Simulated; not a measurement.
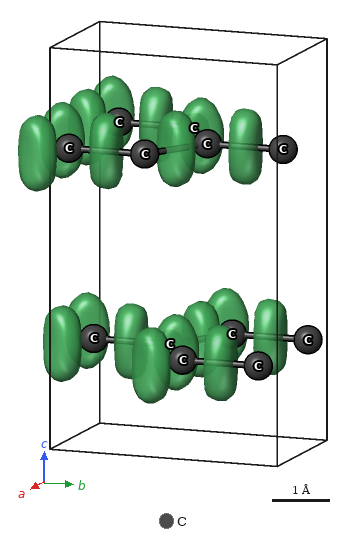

Figure. C. Isosurface of the ELF at 0.8 (green), seen slightly off an axis. Core shells and regions of very low density are left out. Sticks mark near contacts.

Space group Cmme; a structure from a database of computed crystals, not necessarily the ambient phase; changed on purpose from its base cell (functional r2SCAN, strained and moved within the space group); computed pressure about −4 GPa in this cell.

All numbers below come from DFT r2SCAN, scalar-relativistic, plane waves, PAW.

In a PAW calculation such maps are meaningful between the atoms, not at the nuclei.

**Where are the electrons localised?**

At this value the surface marks out twelve regions between bonded C–C atoms (shared pairs), counted in one cell of 8 atoms. Regions shared between cells count once. Profiles from the grid: C–C (1.42 Å): the ELF peaks at about 0.95 between the atoms; localised, covalent bonding.

Timing: the r2SCAN single point behind this (4 atoms in its input) took 78 s of wall time on one thread (processor not recorded). Launch command: `dft run input.yaml --threads 1 --pin off --max-ram 1331MiB --backend cpu --events-out ev --progress --plain --runs-dir out`. The program was a development build.
